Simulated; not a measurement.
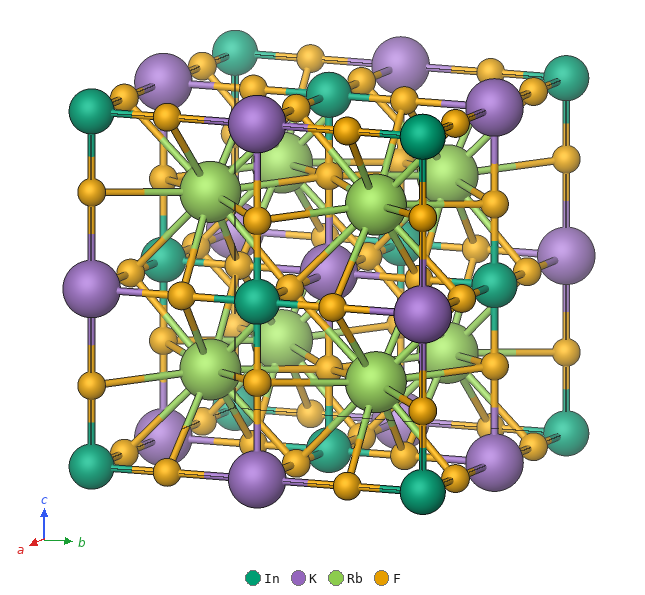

Crystal structure, ball-and-stick style, seen slightly off an axis. The parallelepiped is the conventional unit cell. Cell: a = 9.23 Å, b = 9.23 Å, c = 9.23 Å, α = 90.00°, β = 90.00°, γ = 90.00°.

The picture shows a measured structure from the Crystallography Open Database, scaled to 104.5 % of the listed volume; the geometry isn't optimised. A calculation with the program used it as input.

Question: Characterise what is shown.

Answer: Formula: KRb₂InF₆. The symmetry is that of Fm-3m (No. 225), on a face-centred cubic lattice. Prototype: double perovskite (elpasolite, K₂NaAlF₆ type). There are 40 atoms in the cell: 4 K, 8 Rb, 4 In, 24 F. Each In atom has six F in an octahedral arrangement at about 2.1 Å around it. Around each K lie six F in an octahedral arrangement at about 2.5 Å. The Rb atoms are each bonded to twelve F in a distorted cuboctahedral arrangement at about 3.3 Å. Each F has four Rb, one K and one In in a distorted octahedral arrangement (about 3.3 Å to Rb, 2.5 Å to K, 2.1 Å to In). With all bonds counted the structure is a three-dimensional framework. Leaving out the bonds to K and Rb, what remains is separate InF6 groups.

Electronic-structure method: unnamed code, DFT, PAW plane waves, PBE. Parameters: 420 eV cutoff, k-points about 0.24 Å⁻¹ apart, Fermi-Dirac smearing of 0.1 eV, no spin polarisation.

Question: Does it come out as a metal, or with a gap?

Answer: An insulator at this level, with a gap of 5.39 eV on the k-mesh.

Question: State the Bader charges by element.

Answer: K +0.87 e; Rb +0.91 e; In +2.06 e; F -0.79 e.

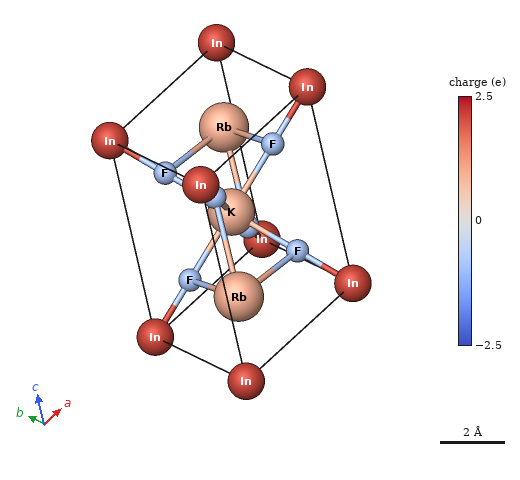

The atoms coloured by those charges. The run's cell of 10 atoms is drawn, so axes and origin can differ from the first picture.

Question: Is this an equilibrium geometry for the method given?

Answer: No. The largest force is 0.12 eV/Å, on F. The pressure is 0.6 GPa, so the cell would expand.

Cost: the run behind this (10 atoms in its input) took 77 s of wall time on one thread (processor not recorded). The program was a development build.
